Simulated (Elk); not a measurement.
**Run report: Sb$_{2}$Au, band-structure calculation (part 2 of 2)**

Continued. System: Sb$_{2}$Au (Fm-3m, 3 atoms in the cell). Method: DFT, LDA (Perdew-Wang), all-electron APW+lo, speed of light scaled, Dirac cores, scalar-relativistic bands with second-variational spin-orbit coupling (Elk 11.2.3 (patched build)); R·Gmax 7.5, 8×8×8 k-mesh. The structure derives from an entry of the Crystallography Open Database. It belongs to a series of runs on one base structure; here: speed of light scaled by 1.15.

Geometry of the input (Å; fractional positions):
```
0.0000  3.3280  3.3280
3.3280  0.0000  3.3280
3.3280  3.3280  0.0000
Sb 0.2500  0.2500  0.2500
Sb 0.7500  0.7500  0.7500
Au 0.0000  0.0000  0.0000
```

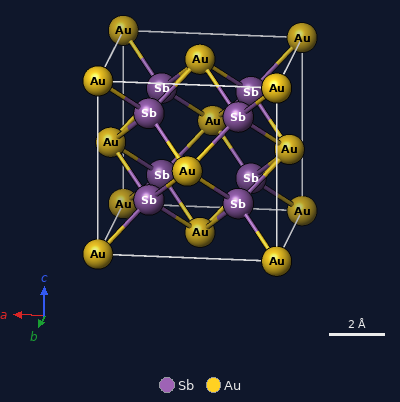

Fig. 1: The structure (ball-and-stick view of the cell 4 times as large as that of the calculation, set on its symmetry axes, seen at an oblique angle). An atom can appear more than once, as a periodic image.

### INFO.OUT, continued
```
Charges :
 core                        :    120.0000000
 valence                     :    61.00000000
 interstitial                :    5.808372321
 muffin-tins (core leakage)
  species : 1 (Sb)
   atom 1                    :    48.77241220     (  0.1531398437E-02)
   atom 2                    :    48.77241220     (  0.1531398437E-02)
  species : 2 (Au)
   atom 1                    :    77.64680328     (  0.3191168594E-03)
 total in muffin-tins        :    175.1916277
 total calculated charge     :    180.9963865
 total charge                :    181.0000000
 error                       :   0.3613510837E-02

Moments :
 interstitial                :  -0.6000216640E-26  0.9653160128E-24  0.9476210839E-24
 muffin-tins
  species : 1 (Sb)
   atom 1                    :   0.4530378174E-20 -0.6753923503E-20 -0.8216969217E-21
   atom 2                    :   0.4530378174E-20 -0.6753923503E-20 -0.8216969217E-21
  species : 2 (Au)
   atom 1                    :   0.2098210292E-22  0.3871888553E-22 -0.2989755338E-22
 total in muffin-tins        :   0.9081738451E-20 -0.1346912812E-19 -0.1673291397E-20
 total moment                :   0.9081732451E-20 -0.1346816281E-19 -0.1672343776E-20

RMS change in Kohn-Sham potential (target) :   0.1282674354     (  0.1000000000E-05)
Absolute change in total energy (target)   :   0.8437288133     (  0.1000000000E-04)

[... loops left out ...]

┌──────────────────┐
│ Loop number : 16 │
└──────────────────┘

Energies :
 Fermi                       :     0.29419115557384
 sum of occupied eigenvalues :     -19225.182665429
 electron kinetic            :      34026.762965062
 core electron kinetic       :      32838.782873624
 Coulomb                     :     -64928.382689673
 Coulomb potential           :     -52353.706979104
 nuclear-nuclear             :     -2824.6649209708
 electron-nuclear            :     -71911.777263617
 Hartree                     :      9808.0594949147
 Madelung                    :     -38751.529200121
 xc potential                :     -898.23865138584
 xc effective B-field        :    -0.12378477343237E-08
 external B-field            :      0.0000000000000
 exchange                    :     -658.91997773520
 correlation                 :     -18.047449642220
 electron entropic           :    -0.43980754925737E-03
 total energy                :     -31578.587591796
 (external B-field energy excluded from total)

Charges :
 core                        :    120.0000000
 valence                     :    61.00000000
 interstitial                :    5.580885785
 muffin-tins (core leakage)
  species : 1 (Sb)
   atom 1                    :    48.68101326     (  0.1490566994E-02)
   atom 2                    :    48.68101326     (  0.1490566994E-02)
  species : 2 (Au)
   atom 1                    :    78.05708770     (  0.2886906741E-03)
 total in muffin-tins        :    175.4191142
 total calculated charge     :    180.9965103
 total charge                :    181.0000000
 error                       :   0.3489672303E-02

Moments :
 interstitial                :   0.4759997318E-23  0.5042860877E-22  0.2308537388E-21
 muffin-tins
  species : 1 (Sb)
   atom 1                    :  -0.4615967008E-20 -0.9506305513E-20 -0.8834363547E-20
   atom 2                    :  -0.4615967008E-20 -0.9506305513E-20 -0.8834363547E-20
  species : 2 (Au)
   atom 1                    :  -0.5900005254E-23 -0.3681530316E-23 -0.8557516148E-23
 total in muffin-tins        :  -0.9237834022E-20 -0.1901629256E-19 -0.1767728461E-19
 total moment                :  -0.9233074025E-20 -0.1896586395E-19 -0.1744643087E-19

RMS change in Kohn-Sham potential (target) :   0.2724519092E-07 (  0.1000000000E-05)
Absolute change in total energy (target)   :   0.4631037882E-06 (  0.1000000000E-04)

Convergence targets achieved

┌──────────────────┐
│ Loop number : 17 │
└──────────────────┘

Energies :
 Fermi                       :     0.29419115653434
 sum of occupied eigenvalues :     -19225.182666004
 electron kinetic            :      34026.762965494
 core electron kinetic       :      32838.782873768
 Coulomb                     :     -64928.382690280
 Coulomb potential           :     -52353.706979360
 nuclear-nuclear             :     -2824.6649209708
 electron-nuclear            :     -71911.777264776
 Hartree                     :      9808.0594954666
 Madelung                    :     -38751.529200600
 xc potential                :     -898.23865213631
 xc effective B-field        :    -0.12378479024109E-08
 external B-field            :      0.0000000000000
 exchange                    :     -658.91997774943
 correlation                 :     -18.047449642632
 electron entropic           :    -0.43980757926928E-03
 total energy                :     -31578.587591985
 (external B-field energy excluded from total)

Charges :
 core                        :    120.0000000
 valence                     :    61.00000000
 interstitial                :    5.580885814
 muffin-tins (core leakage)
  species : 1 (Sb)
   atom 1                    :    48.68101327     (  0.1490566999E-02)
   atom 2                    :    48.68101327     (  0.1490566999E-02)
  species : 2 (Au)
   atom 1                    :    78.05708765     (  0.2886906645E-03)
 total in muffin-tins        :    175.4191142
 total calculated charge     :    180.9965103
 total charge                :    181.0000000
 error                       :   0.3489672320E-02

Moments :
 interstitial                :   0.3396357000E-22 -0.8317044676E-22  0.1313017763E-21
 muffin-tins
  species : 1 (Sb)
   atom 1                    :   0.2925511845E-20 -0.6425706348E-21  0.4787246471E-20
   atom 2                    :   0.2925511845E-20 -0.6425706348E-21  0.4787246471E-20
  species : 2 (Au)
   atom 1                    :   0.2873251069E-22  0.1373802271E-22  0.4593308296E-23
 total in muffin-tins        :   0.5879756201E-20 -0.1271403247E-20  0.9579086250E-20
 total moment                :   0.5913719771E-20 -0.1354573694E-20  0.9710388026E-20

┌──────────────────────────────┐
│ Self-consistent loop stopped │
└──────────────────────────────┘

Warning : core states of species 1 leak from the muffin-tin :   0.1490566999E-02

Warning : core states of species 2 leak from the muffin-tin :   0.2886906645E-03

Wrote STATE.OUT
```

### File EVALCORE.OUT
```
Species :    1 (Sb), atom :    1
 n =  1, l =  0, k =  1 :   -1100.706467
 n =  2, l =  0, k =  1 :   -166.1149030
 n =  2, l =  1, k =  1 :   -155.5229737
 n =  2, l =  1, k =  2 :   -148.6855488
 n =  3, l =  0, k =  1 :   -32.16652129
 n =  3, l =  1, k =  1 :   -27.81206503
 n =  3, l =  1, k =  2 :   -26.55324316
 n =  3, l =  2, k =  2 :   -18.73484847
 n =  3, l =  2, k =  3 :   -18.46650233
 n =  4, l =  0, k =  1 :   -4.901576712
 n =  4, l =  1, k =  1 :   -3.426637197
 n =  4, l =  1, k =  2 :   -3.191547911

Species :    1 (Sb), atom :    2
 n =  1, l =  0, k =  1 :   -1100.706467
 n =  2, l =  0, k =  1 :   -166.1149030
 n =  2, l =  1, k =  1 :   -155.5229737
 n =  2, l =  1, k =  2 :   -148.6855488
 n =  3, l =  0, k =  1 :   -32.16652129
 n =  3, l =  1, k =  1 :   -27.81206503
 n =  3, l =  1, k =  2 :   -26.55324316
 n =  3, l =  2, k =  2 :   -18.73484847
 n =  3, l =  2, k =  3 :   -18.46650233
 n =  4, l =  0, k =  1 :   -4.901576712
 n =  4, l =  1, k =  1 :   -3.426637197
 n =  4, l =  1, k =  2 :   -3.191547911

Species :    2 (Au), atom :    1
 n =  1, l =  0, k =  1 :   -2882.907136
 n =  2, l =  0, k =  1 :   -500.6182922
 n =  2, l =  1, k =  1 :   -480.5227734
 n =  2, l =  1, k =  2 :   -432.6019157
 n =  3, l =  0, k =  1 :   -117.6529715
 n =  3, l =  1, k =  1 :   -108.4782700
 n =  3, l =  1, k =  2 :   -97.94596145
 n =  3, l =  2, k =  2 :   -82.15940513
 n =  3, l =  2, k =  3 :   -79.75092783
 n =  4, l =  0, k =  1 :   -25.04287981
 n =  4, l =  1, k =  1 :   -21.11837826
 n =  4, l =  1, k =  2 :   -18.59857590
 n =  4, l =  2, k =  2 :   -11.95539491
 n =  4, l =  2, k =  3 :   -11.45495875
 n =  5, l =  0, k =  1 :   -3.380926167
```

### File EFG.OUT
```
(electric field gradient tensor is in Cartesian coordinates)


Species :    1 (Sb), atom :    1

 EFG tensor :
  0.8257661752E-16  0.1662486413E-15 -0.6293777292E-16
  0.1662486413E-15 -0.1157709585E-16 -0.5406557435E-16
 -0.6293777292E-16 -0.5406557435E-16 -0.7099952168E-16
 trace :  -0.2095411779E-30
 eigenvalues :
 -0.1378528564E-15 -0.9314526053E-16  0.2309981170E-15


Species :    1 (Sb), atom :    2

 EFG tensor :
  0.7687708979E-16  0.1761140010E-15 -0.6342174833E-16
  0.1761140010E-15 -0.1632612716E-16 -0.6318587814E-16
 -0.6342174833E-16 -0.6318587814E-16 -0.6055096263E-16
 trace :  -0.6039716306E-30
 eigenvalues :
 -0.1537085105E-15 -0.8511089314E-16  0.2388194036E-15


Species :    2 (Au), atom :    1

 EFG tensor :
  0.3447935838E-16  0.1261373218E-15 -0.1060939651E-16
  0.1261373218E-15  0.2470749558E-16 -0.1007592909E-15
 -0.1060939651E-16 -0.1007592909E-15 -0.5918685396E-16
 trace :  -0.5053640174E-30
 eigenvalues :
 -0.1534995319E-15 -0.2886852472E-16  0.1823680566E-15
```

### File LINENGY.OUT
```
Species : 1 (Sb), atom : 1
 APW functions :
  l = 0, energy derivative = 0 :   0.1500000000
  l = 1, energy derivative = 0 :   0.1500000000
  l = 2, energy derivative = 0 :   0.1500000000
  l = 3, energy derivative = 0 :   0.1500000000
  l = 4, energy derivative = 0 :   0.1500000000
  l = 5, energy derivative = 0 :   0.1500000000
  l = 6, energy derivative = 0 :   0.1500000000
  l = 7, energy derivative = 0 :   0.1500000000
  l = 8, energy derivative = 0 :   0.1500000000
 local-orbital functions :
  l.o. = 1, l = 0, energy derivative = 0 :   0.1500000000
  l.o. = 1, l = 0, energy derivative = 1 :   0.1500000000
  l.o. = 2, l = 1, energy derivative = 0 :   0.1500000000
  l.o. = 2, l = 1, energy derivative = 1 :   0.1500000000
  l.o. = 3, l = 2, energy derivative = 0 :   0.1500000000
  l.o. = 3, l = 2, energy derivative = 1 :   0.1500000000
  l.o. = 4, l = 2, energy derivative = 0 :   0.1500000000
  l.o. = 4, l = 2, energy derivative = 0 :  -0.8029113076
  l.o. = 5, l = 0, energy derivative = 0 :   0.1500000000
  l.o. = 5, l = 0, energy derivative = 0 :   0.2461460797

Species : 1 (Sb), atom : 2
 APW functions :
  l = 0, energy derivative = 0 :   0.1500000000
  l = 1, energy derivative = 0 :   0.1500000000
  l = 2, energy derivative = 0 :   0.1500000000
  l = 3, energy derivative = 0 :   0.1500000000
  l = 4, energy derivative = 0 :   0.1500000000
  l = 5, energy derivative = 0 :   0.1500000000
  l = 6, energy derivative = 0 :   0.1500000000
  l = 7, energy derivative = 0 :   0.1500000000
  l = 8, energy derivative = 0 :   0.1500000000
 local-orbital functions :
  l.o. = 1, l = 0, energy derivative = 0 :   0.1500000000
  l.o. = 1, l = 0, energy derivative = 1 :   0.1500000000
  l.o. = 2, l = 1, energy derivative = 0 :   0.1500000000
  l.o. = 2, l = 1, energy derivative = 1 :   0.1500000000
  l.o. = 3, l = 2, energy derivative = 0 :   0.1500000000
  l.o. = 3, l = 2, energy derivative = 1 :   0.1500000000
  l.o. = 4, l = 2, energy derivative = 0 :   0.1500000000
  l.o. = 4, l = 2, energy derivative = 0 :  -0.8029113076
  l.o. = 5, l = 0, energy derivative = 0 :   0.1500000000
  l.o. = 5, l = 0, energy derivative = 0 :   0.2461460797

Species : 2 (Au), atom : 1
 APW functions :
  l = 0, energy derivative = 0 :   0.1500000000
  l = 1, energy derivative = 0 :   0.1500000000
  l = 2, energy derivative = 0 :   0.1500000000
  l = 3, energy derivative = 0 :   0.1500000000
  l = 4, energy derivative = 0 :   0.1500000000
  l = 5, energy derivative = 0 :   0.1500000000
  l = 6, energy derivative = 0 :   0.1500000000
  l = 7, energy derivative = 0 :   0.1500000000
  l = 8, energy derivative = 0 :   0.1500000000
 local-orbital functions :
  l.o. = 1, l = 0, energy derivative = 0 :   0.1500000000
  l.o. = 1, l = 0, energy derivative = 1 :   0.1500000000
  l.o. = 2, l = 1, energy derivative = 0 :   0.1500000000
  l.o. = 2, l = 1, energy derivative = 1 :   0.1500000000
  l.o. = 3, l = 2, energy derivative = 0 :   0.1500000000
  l.o. = 3, l = 2, energy derivative = 1 :   0.1500000000
  l.o. = 4, l = 3, energy derivative = 0 :   0.1500000000
  l.o. = 4, l = 3, energy derivative = 1 :   0.1500000000
  l.o. = 5, l = 3, energy derivative = 0 :   0.1500000000
  l.o. = 5, l = 3, energy derivative = 0 :   -2.768297493
  l.o. = 6, l = 1, energy derivative = 0 :   0.1500000000
  l.o. = 6, l = 1, energy derivative = 0 :   -1.796646657
  l.o. = 7, l = 2, energy derivative = 0 :   0.1500000000
  l.o. = 7, l = 2, energy derivative = 0 :   0.1199014528
  l.o. = 8, l = 3, energy derivative = 0 :   0.1500000000
  l.o. = 8, l = 3, energy derivative = 1 :   0.1500000000
  l.o. = 8, l = 3, energy derivative = 2 :   0.1500000000
```

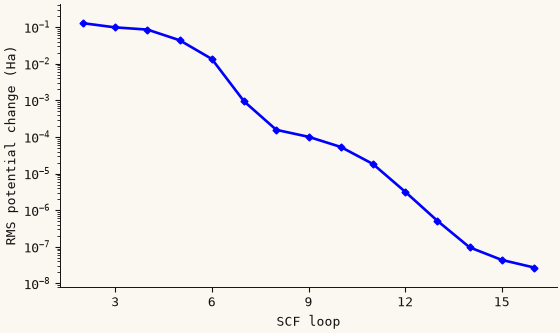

Fig. 2: Convergence of the self-consistent field: RMS potential change against the SCF loop. The residual falls at every step.

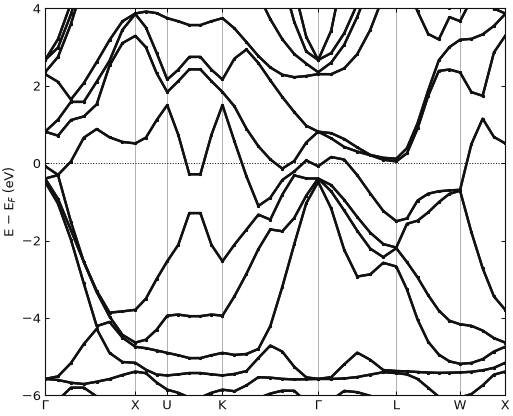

Fig. 3: Band structure along Γ–X–U–K–Γ–L–W–X, with energies from the Fermi level. Bands cross the Fermi level: a metal at this level of theory.

### Summary

```tsv
quantity	value
outcome	converged
space group (tolerance 0.01 Å)	Fm-3m (225)
total energy	−31578.587592 hartree
Fermi energy	0.294191 hartree
electronic character	metal
wall time	5.1 min
peak memory	0.12 GiB
```

Warnings of the run: spin-orbit splittings by the second variation are low, by 9 per cent in xenon's p shell and 22 in radon's: local-orbitals by j (lorbdm 7 and 8, zora) mend levels alone; core states of species 1 leak from the muffin-tin; core states of species 2 leak from the muffin-tin.

Hardware used: one thread of Intel Xeon 6975P-C (Granite Rapids). The host was shared with other jobs.
